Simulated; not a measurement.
Single-point calculation of HfZn$_{12}$In$_{4}$Ga$_{3}$O$_{24}$ (part 1 of 2)

System: HfZn$_{12}$In$_{4}$Ga$_{3}$O$_{24}$ (defect cell, 44 atoms in the cell).
Method: DFT PBE, scalar-relativistic, plane waves, PAW, spin-polarised.

The structure derives from a Materials Project entry.

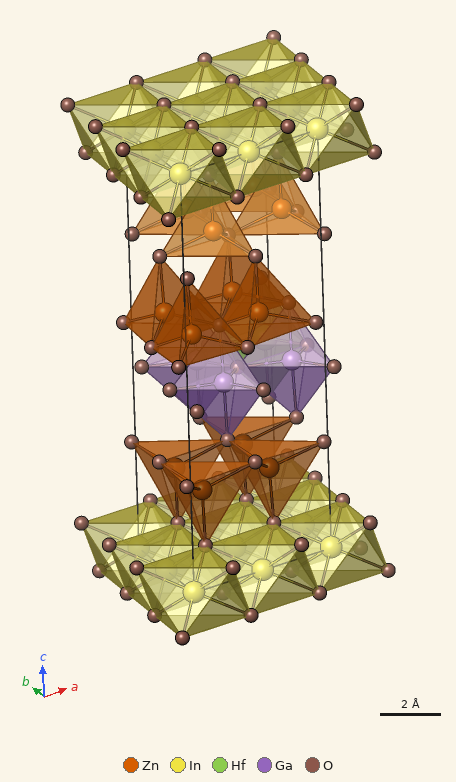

*The structure (polyhedral view of the cell of the calculation, seen slightly off an axis; polyhedra are completed across the faces of the cell). An atom can appear more than once, as a periodic image.*

### Key numbers

```csv
quantity,value
outcome,converged
electrons treated,405
free energy,−102920.1461 eV
Fermi energy,10.771 eV
gap on the k-point mesh,none (metallic)
net moment of the cell,0.00 μB
integrated absolute moment,0.00 μB
largest force (length of the vector),0.028 eV/Å
hardware,"4 threads of Arm Neoverse N1, 98 GiB of memory available, shared host"
wall time,5.8 min (CPU time 23 min)
peak memory,3.3 GiB
```

### Notes

Spin–orbit coupling is left out, which matters for Hf. The k-point mesh is coarse for a cell of this size, so the results may not be converged.

### Input file
```yaml
crystal:
  lattice:
    - [-3.336978, -5.779815, 1.0e-06]
    - [3.336978, -5.779815, 1.0e-06]
    - [0.0, -1.926605, 14.041519]
  atoms:
    - { symbol: Zn, position: [0.86838492, 0.8698465328, 0.7851324361] }
    - { symbol: Zn, position: [0.8666346997, 0.3702972192, 0.7858634556] }
    - { symbol: Zn, position: [0.3694139101, 0.8675769372, 0.7858825642] }
    - { symbol: Zn, position: [0.3690565324, 0.3707656513, 0.785962464] }
    - { symbol: Zn, position: [0.6295815588, 0.6299571231, 0.2213068025] }
    - { symbol: Zn, position: [0.6230142704, 0.1342452388, 0.2182437523] }
    - { symbol: Zn, position: [0.1333733054, 0.6229975171, 0.2182547325] }
    - { symbol: Zn, position: [0.1343639356, 0.1336503379, 0.2180031536] }
    - { symbol: Zn, position: [0.5666541604, 0.5670535056, 0.5985452701] }
    - { symbol: Zn, position: [0.5583786592, 0.070619465, 0.603132778] }
    - { symbol: Zn, position: [0.0695052353, 0.5586616378, 0.6030321855] }
    - { symbol: Zn, position: [0.0708101566, 0.0701576682, 0.6030014669] }
    - { symbol: In, position: [0.9988188916, 1.0001659636, 0.0023886605] }
    - { symbol: In, position: [0.9984593359, 0.5006518719, 0.0018588096] }
    - { symbol: In, position: [0.4993310771, 0.9997853529, 0.0018656079] }
    - { symbol: In, position: [0.499083084, 0.5004290272, 0.0025632338] }
    - { symbol: Hf, position: [0.9312550971, 0.9317890379, 0.411029519] }
    - { symbol: Ga, position: [0.9283180288, 0.4330989731, 0.4103385213] }
    - { symbol: Ga, position: [0.4333051113, 0.9285095621, 0.410346106] }
    - { symbol: Ga, position: [0.4326813504, 0.4336189623, 0.4103623942] }
    - { symbol: O, position: [0.5429782189, 0.5439236261, 0.7391886241] }
    - { symbol: O, position: [0.5412585457, 0.0441489096, 0.7421174181] }
    - { symbol: O, position: [0.0425230584, 0.5428740011, 0.74198605] }
    - { symbol: O, position: [0.042890604, 0.0438014603, 0.7420034047] }
    - { symbol: O, position: [0.9556721187, 0.956763002, 0.2633560021] }
    - { symbol: O, position: [0.9559534343, 0.4543128516, 0.2690455798] }
    - { symbol: O, position: [0.4547623408, 0.9562230757, 0.2688954551] }
    - { symbol: O, position: [0.4538106857, 0.455543487, 0.268923767] }
    - { symbol: O, position: [0.9061777283, 0.9074238573, 0.5594811475] }
    - { symbol: O, position: [0.9088867437, 0.4071214569, 0.5528177706] }
    - { symbol: O, position: [0.4075609519, 0.9091655264, 0.5529462863] }
    - { symbol: O, position: [0.4062770959, 0.4080164569, 0.5528478308] }
    - { symbol: O, position: [0.5978691188, 0.5982271325, 0.4115421426] }
    - { symbol: O, position: [0.5887704923, 0.1031149599, 0.41113619] }
    - { symbol: O, position: [0.1020351592, 0.5896099021, 0.4112027403] }
    - { symbol: O, position: [0.1028476582, 0.1023404428, 0.4113738942] }
    - { symbol: O, position: [0.6526050995, 0.6536089624, 0.0823285459] }
    - { symbol: O, position: [0.6516650724, 0.1540180524, 0.0808154831] }
    - { symbol: O, position: [0.1523622885, 0.653260981, 0.0808945401] }
    - { symbol: O, position: [0.1530584426, 0.1542239766, 0.0805671777] }
    - { symbol: O, position: [0.8451162407, 0.8464774549, 0.9254460194] }
    - { symbol: O, position: [0.844443415, 0.3464190971, 0.9258198904] }
    - { symbol: O, position: [0.3451991854, 0.8455768123, 0.9258518226] }
    - { symbol: O, position: [0.3452356317, 0.3468213598, 0.9256441541] }
magnetization:
  spin_polarized: true
basis:
  ecutwfc: 420
  fft_grid_basis: typed
kpoints:
  mp_grid: { grid: [2, 2, 1] }
hamiltonian:
  xc: pbe
  pseudopotentials: { kind: paw }
scf:
  occupations: { method: gaussian, width: 0.05 }
  n_extra_bands: 16
output:
  forces: true
  stress: false
  eigenvalues: true
  bader: false
  write_density: false
  volumetric_format: npy
  populations: true
  band_densities:
    - { e_range: [-0.25, 0.25] }
    - { e_range: [-1.2, 0.0] }
    - { e_range: [0.0, 1.2] }
  dos:
    e_range: [-30, 8]
    de: 0.02
    method: { smearing: { sigma: 0.03, scheme: gaussian } }
    projected: { site_lists: { Ga: [Ga], Hf: [Hf], In: [In], O: [O], Zn: [Zn] } }
checkpoint:
  read: start.run
  write: ck
  compress: false
  write_wavefunctions: false
  write_every: 100000
```

Run as:
```bash
dft run input.yaml --threads 4 --pin off --max-ram 10240MiB --backend cpu --events-out ev --progress --plain --runs-dir out
```

### The program's output
```
Warning: checkpoint.read: spin seed differs: saved 44c4004f6bb0…, current e16c3c26a139…; the loaded state replaces the seed-built initial guess (but the starting_ns of a DFT+U solve that opens without the state's occupation matrices), so the run may converge into the producing seed's basin, or, where the symmetry group that follows from this deck's starting moments and starting_ns does not hold the saved magnetisation, lose that magnetisation at its first build. Where atoms have moved since the state was saved, this difference can also decide whether moments are moved with them. A self-consistent run of this deck without the state starts from its starting moments and, under a DFT+U term, its starting_ns
scf.n_extra_bands = 16 over 203 filled bands (N_el = 405.0): the run solves 219 bands
Engine: dft, aarch64-unknown-linux-gnu
Pseudopotentials: kind: paw
Pseudopotential: Zn, paw, valence charge 12, recommended cutoff 420 eV (normal), Zn.paw
Pseudopotential: In, paw, valence charge 13, recommended cutoff 420 eV (normal), In.paw
Pseudopotential: Hf, paw, valence charge 26, recommended cutoff 420 eV (normal), Hf.paw
Pseudopotential: Ga, paw, valence charge 13, recommended cutoff 420 eV (normal), Ga.paw
Pseudopotential: O, paw, valence charge 6, recommended cutoff 420 eV (normal), O.paw
Functional definition: PBE
  parameter kappa = 0.804
  parameter beta = 0.06672455060314922
  exchange = pbe_x(kappa = kappa, mu = beta*pi^2/3)
  correlation = pbe_c(beta = beta)
Crystal: 44 atoms, lattice volume = 541.641 Å³
Basis set: ecut = 420 eV, 10587 PW (Γ), exchange–correlation on 90×90×192 points (8 copies of the dense FFT grid, shifted against one another)
Bands: 219, of which v1, the nominal top of the filled ones, is band 203 counted from 1 (202 counted from 0)
Symmetry: 1 space group operations
Space group: P1 (ITA 1), of the structure as read, at distance tolerance 8.2e-5 Å
k-points: 4
Non-local potential: Zn, projectors of the file, l = 0: 2, l = 1: 2, l = 2: 3, l = 3: 1
Non-local potential: In, projectors of the file, l = 0: 2, l = 1: 2, l = 2: 2, l = 3: 2
Non-local potential: Hf, projectors of the file, l = 0: 3, l = 1: 2, l = 2: 2, l = 3: 3
Non-local potential: Ga, projectors of the file, l = 0: 2, l = 1: 2, l = 2: 3, l = 3: 1
Non-local potential: O, projectors of the file, l = 0: 2, l = 1: 2, l = 2: 1
PAW form: soft (Blöchl's): semilocal exchange-correlation on the pseudo side does not see the compensation charge
PAW one-centre angular grid: Zn, 590 points (default); XC on 64 Gauss nodes
PAW one-centre angular grid: In, 590 points (default); XC on 64 Gauss nodes
PAW one-centre angular grid: Hf, 590 points (default); XC on 64 Gauss nodes
PAW one-centre angular grid: Ga, 590 points (default); XC on 64 Gauss nodes
PAW one-centre angular grid: O, 110 points (default); XC on 64 Gauss nodes
Initial density: read from a saved state, or passed on in memory by an earlier SCF of this step, an earlier step, the calling program or the single point that the run made first
Stability of the state it starts from, as read at its close in the collinear treatment: not read negative (Ritz values of 1 − χ₀K, real part plus size of imaginary part, from 0.92 to 0.98, by its mixing steps under no symmetry); its run was given moments
Initial wavefunctions: pseudopotential atomic-orbital guess
Functional: x = pbe(κ = 0.804, μ = 0.2195149727645171), c = pbe(β = 0.06672455060314922)
iter 1 solved again at ethr=9.07e-8 eV; its pass at ethr=3.10e-3 eV (dr2=3.67e-4 eV) is discarded
SCF iter   1: F=—  HF=-102920.146175 eV  |F-HF|=—  |Δ(HF+E_count)|=         —  Δρ=9.21e-7 (↑9.21e-7 ↓9.17e-7)  dr2=1.83e-8  dr2_m=2.94e-13  M=0.000 μB ∫|m|=0.000 μB  β_m=0.30  ethr=9.07e-8  ⟨swp⟩=3.0  Hψ=11974  notcnv=0
eigensolver tolerance schedule: the retry pair's looser diagonalisation over-reported the residual by 20074.19 of it (diagonalisation noise at 1.42 of the residual, at the tolerance the schedule requests for it); recorded, not acted on — ethr = c·dr2/N_el stays at c = 1.0e-1
preconditioner: auto → Resta (q_TF=auto, 2.599 Å⁻¹)  ε∞=8.0  [insulator: Δε(μ)=0.278 eV  Ē_g=11.981 eV  σ=0.050 eV  W_gap=1.00  n_scr=160 (ndim 8)  ℏωp=31.8 eV  f_vac=0.044  D(μ)=0.01/eV (n_scr^D=0)  ε∞_Penn≈8.0]
spin=Collinear: Resta preconditioning applied to the charge; magnetization (m = ρ↑ − ρ↓) channel mixes plain (no charge-response kernel on spin).
SCF iter   2: F=—  HF=-102920.146106 eV  |F-HF|=—  |Δ(HF+E_count)|=   6.95e-5  Δρ=4.23e-7 (↑4.23e-7 ↓4.22e-7)  dr2=4.45e-9  dr2_m=1.17e-13  M=-0.000 μB ∫|m|=0.000 μB  β_m=0.37  ethr=4.52e-12  ⟨swp⟩=8.0  Hψ=7890  notcnv=0
SCF iter   3: F=-102920.146106 eV  HF=-102920.146106 eV  |F-HF|=1.60e-9  |Δ(HF+E_count)|=   1.28e-9  Δρ=2.44e-7 (↑2.44e-7 ↓2.44e-7)  dr2=1.85e-9  dr2_m=4.76e-14  M=-0.000 μB ∫|m|=0.000 μB  ethr=1.10e-12  ⟨swp⟩=1.0  Hψ=5380  notcnv=0
SCF 1 converged in 3 iterations: F = -102920.146106 eV  dr2 = 1.85e-9
  greatest PAW one-centre occupation: 0.999 electrons in one spin orbital (limit 2), on the Hf atom at site 16 (counted from 0), in its partial waves of l = 0
NSCF: frozen V_eff on 4 k-points
SCF converged after 3 iterations
Magnetization: -0.0000 μB (202.5000 up, 202.5000 down)
Absolute magnetization: 0.0000 μB (∫|ρ↑−ρ↓|, with the PAW one-centre terms)
Spin contamination: 0.0000 ħ² per cell (⟨S²⟩ above its minimum at these occupations)
Per-site moments (μB) at R_I (Å): [(1.1894999439006262e-10, 0.8127140911989593), (2.4663239243032313e-10, 0.8106498840405089), (3.0049884250587987e-10, 0.8107260586628696), (2.734883424456622e-10, 0.8090591268301643), (-8.368257798745363e-11, 0.8049805312441989), (-1.1259382856456029e-10, 0.796120112058498), (-5.680160402202714e-11, 0.7958018485682121), (-1.4190592139230547e-10, 0.7962036288587665), (5.301017291674268e-10, 0.8146244573096685), (2.062073299263613e-10, 0.805145951762174), (1.5898842487895636e-10, 0.8050303017227098), (2.8009742542993157e-10, 0.8053422916077315), (-2.1323370609590369e-10, 0.9104269171411365), (-3.1541513672088834e-10, 0.9091508691001658), (-1.979292928636846e-10, 0.9090837304824381), (-1.2716375017699378e-10, 0.9084809894218845), (-2.7500441150652247e-10, 0.8157466529897321), (2.4949955965984066e-10, 0.7874004314725114), (3.2585859427753456e-10, 0.7870063257415989), (-1.2297855606643058e-10, 0.7872584357588662), (-1.172462058772474e-10, 0.8146244573096685), (2.3216637708451417e-9, 0.805145951762174), (1.532787469100207e-9, 0.8050303017227098), (3.0489298888101626e-9, 0.8053422916077315), (-2.855210435911781e-8, 0.8520924995094636), (1.285850448329206e-8, 0.8184449720309519), (1.239184509065125e-8, 0.8193594756913745), (1.3253610451165777e-8, 0.8192892456664037), (-1.6697672378236167e-8, 0.8503268459028678), (7.2296173969963555e-9, 0.8253219827215913), (7.552941473257062e-9, 0.8260258314683182), (7.702391949631958e-9, 0.8253644963505016), (-9.892794435082323e-10, 0.7870063257415989), (-5.0677025401626915e-9, 0.7880278048673135), (-5.741658407112969e-9, 0.7883796076523537), (-9.351146882087681e-9, 0.7878596969539641), (2.9770921019190853e-10, 0.8049805312441989), (2.3683710630706734e-9, 0.796120112058498), (1.991085452603343e-9, 0.7958018485682121), (3.790537339727114e-9, 0.7962036288587665), (1.0228538650827274e-9, 0.8127140911989593), (7.663640592224081e-10, 0.8106498840405089), (2.500048900059489e-10, 0.8107260586628696), (5.050809601402387e-10, 0.8090591268301643)]
Free energy (F): -102920.146106 eV
Harris-Foulkes:  -102920.146106 eV  (|F-HF|=1.60e-9)
Internal energy: -102920.146099 eV  (E = F + TS)
E sigma→0 (E₀):  -102920.146103 eV
Entropy (-TS):   -0.000006 eV (-0.000 meV/atom)
Fermi energy:    10.771270 eV
--- Per-component energies (eV) ---
  E_band       = 107.082905
  E_kinetic    = 7521.093437
  E_local      = -46853.946877  (includes V_loc(G=0)·N_el)
  E_nonlocal   = 10129.394941
  E_hartree    = 19909.633980
  E_xc         = -4761.140886
  E_vxc        = -3692.681910  (∫ρ·V_xc dr)
  E_paw        = -55346.800469  (= ΣΔE_a)
  E_vpaw       = -6816.099173  (= ΣTr[D̂ρ^β])
  E_aug_tail   = 0.053104  (compensation charges beyond the density's cutoff)
  E_ewald      = -33518.433330
  E_smearing   = -0.000006  (= −TS)
  E_closure    = -0.000000  (closes the sum)
  Σ components = -102920.146106   (vs F -102920.146106, Δ=0.00e0)
--- Forces (eV/Å), atoms counted from 1 ---
  atom   1  Zn    -0.00062527     0.00044064    -0.00780668
  atom   2  Zn    -0.00039041    -0.00061287    -0.00564380
  atom   3  Zn     0.00188684     0.00073510    -0.00480092
  atom   4  Zn    -0.00107514     0.00036307    -0.01232056
  atom   5  Zn    -0.00290831    -0.00081863     0.01766587
  atom   6  Zn     0.00989243     0.00347274     0.01986601
  atom   7  Zn     0.01333080    -0.00330486     0.02186167
  atom   8  Zn     0.00995495     0.00305257     0.02004011
  atom   9  Zn    -0.00252300    -0.00086032    -0.01021264
  atom  10  Zn     0.00578250     0.00553606    -0.01498754
  atom  11  Zn     0.01403382    -0.00112485    -0.01198483
  atom  12  Zn     0.00959790     0.02502906    -0.00881366
  atom  13  In    -0.00001054     0.00066482     0.00979752
  atom  14  In     0.00374819     0.00140831     0.00150198
  atom  15  In    -0.00497745     0.00250014    -0.00188680
  atom  16  In     0.00129165    -0.00490021     0.00575401
  atom  17  Hf     0.01874347     0.00197326    -0.00440625
  atom  18  Ga     0.00657333     0.00584949     0.01957949
  atom  19  Ga    -0.00314377     0.00554381     0.01640439
  atom  20  Ga     0.00086101    -0.00908524     0.01092363
  atom  21  O      0.00125129    -0.00082470     0.00584863
  atom  22  O     -0.00631176    -0.00289575     0.00539914
  atom  23  O     -0.00015871     0.00089422     0.01179362
  atom  24  O     -0.00055598    -0.00495921     0.01006834
  atom  25  O     -0.01275278     0.00198506    -0.00952234
  atom  26  O      0.00669473    -0.00222644    -0.02373216
  atom  27  O     -0.00011224     0.00103140    -0.00851581
  atom  28  O     -0.02173582    -0.00209852    -0.01365107
  atom  29  O     -0.01220725    -0.00614617    -0.00075932
  atom  30  O      0.00674223    -0.00842229     0.00780610
  atom  31  O      0.00062829    -0.00395228    -0.00304551
  atom  32  O     -0.02065502    -0.00386874     0.00694123
  atom  33  O     -0.00419301     0.00133344    -0.00578268
  atom  34  O     -0.01186489    -0.01154722     0.00026337
  atom  35  O     -0.00466158     0.00638902    -0.00279620
  atom  36  O      0.00673881     0.00031847    -0.00646863
  atom  37  O      0.00353939     0.00205542    -0.00496901
  atom  38  O     -0.00728895    -0.00438845    -0.01065138
  atom  39  O     -0.00204208    -0.00239227    -0.02070892
  atom  40  O     -0.00094294     0.00384658    -0.01203774
  atom  41  O      0.00097736     0.00167130     0.00464599
  atom  42  O      0.00082821    -0.00026783     0.00017572
  atom  43  O      0.00189388    -0.00348982    -0.00115294
  atom  44  O     -0.00385494     0.00209082     0.01031463
  max |Σ_I F_I| component: 5.94e-6 eV/Å
--- Band table (eV; the first three rows and the last of 8) ---
```
